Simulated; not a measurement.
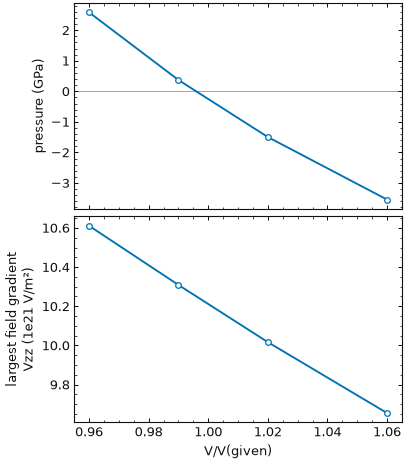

Computed with an electronic-structure code: periodic Kohn-Sham DFT of a crystal at fixed atoms, scaled to the stated factor times the given cell; pressure positive in compression. Level: PBEsol.

```json
{"setting": "method", "value": "all-electron PAW"}
{"setting": "relativity", "value": "scalar"}
{"setting": "k mesh", "value": "8×8×8"}
{"setting": "occupations", "value": "Fermi–Dirac"}
{"setting": "smearing width", "value": "0.08 eV"}
{"setting": "nucleus", "value": "Gaussian"}
```

Cell as given: a = 4.460 Å, b = 4.460 Å, c = 4.460 Å, α = 90.00°, β = 90.00°, γ = 90.00°; 4 atoms.

Caption: Pressure and largest field gradient Vzz against V/V(given) for ScIn₃, space group Pm-3m (No. 221).

V(given) is 22.18 Å³/atom.

The pressure falls from 2.584 GPa at V/V(given) 0.96 to −3.541 GPa at 1.06, and changes sign near 1.00. The largest field gradient Vzz falls from 10.611 1e21 V/m² at V/V(given) 0.96 to 9.655 1e21 V/m² at 1.06.

Limits of the calculation: field gradient without spin-orbit coupling on heavy atoms; no gap: field gradients move with the k mesh.

Cost: 4 timed runs behind this (inputs of 4 atoms) took 12 to 14 s of wall time each, on one thread of Intel Xeon Platinum 8488C (Sapphire Rapids). Launch command: `dft run input.yaml --threads 1 --pin off --max-ram 4096MiB --backend cpu --events-out ev --progress --plain --runs-dir out`. The hosts were shared, so the times are rough. The program was a development build.
